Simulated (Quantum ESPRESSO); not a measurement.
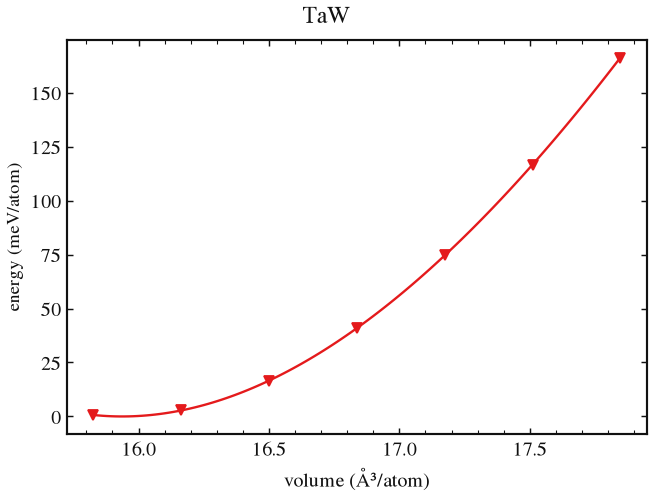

The plot gives the computed energy against volume for TaW, space group Cmmm (No. 65).

Structure:
```xyz
2
Lattice="1.6141 -2.3070 0.0000 1.6141 2.3070 0.0000 0.0000 0.0000 4.5214" Properties=species:S:1:pos:R:3 pbc="T T T"
W     1.6141    0.0000    2.2607
Ta    0.0000    0.0000    0.0000
```

Computed with Quantum ESPRESSO 7.5: plane-wave DFT, no spin polarisation; energies at scaled volumes of the given cell, shape and fractions fixed, counted from the fit's minimum, third-order Birch-Murnaghan fit. Level: r2SCAN.

```json
{"setting": "k mesh", "value": "4×4×2"}
{"setting": "occupations", "value": "Fermi–Dirac"}
{"setting": "smearing width", "value": "0.05 eV"}
{"setting": "potentials", "value": "SG15 PBE 1.2"}
{"setting": "wave cutoff", "value": "1020 eV"}
{"setting": "density cutoff", "value": "4082 eV"}
```

This calculation gives: equilibrium volume 15.94 Å³/atom and bulk modulus 284 GPa.

Now Ta is replaced by Mo on all its sites, which gives MoW in the same structure. The second calculation uses k mesh 6×6×3. Predict the effect.

The equilibrium volume falls from 15.94 to 15.35 Å³/atom (−3.7 %) and the bulk modulus rises from 284 to 307 GPa (+8.1 %).

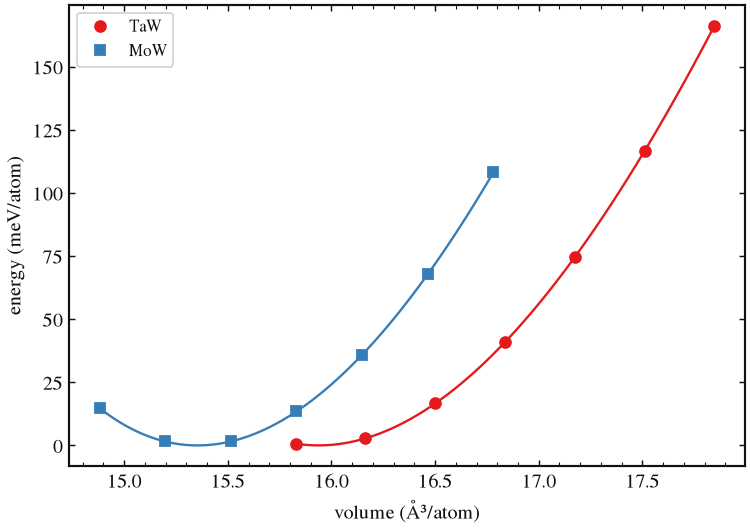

The two results together.

For both, limits of the calculation: coarse k mesh; potentials made for another functional; the atomic fractions, and in a volume scan the shape, are frozen while scaling, which makes layered, chain and framework solids too stiff.

V0 and the bulk modulus come from third-order Birch–Murnaghan fits.

Of two timed runs behind this (r2SCAN equation of state; inputs of 2 atoms), the shorter needed 6.6 min of wall time and the longer 9.1 min, on 2 MPI ranks of Arm Neoverse V2. Launch command: `OMP_NUM_THREADS=1 mpirun -n 2 pw.x -nk 2 -in pw.in > pw.out`. The hosts were shared with other jobs, which can slow a run.
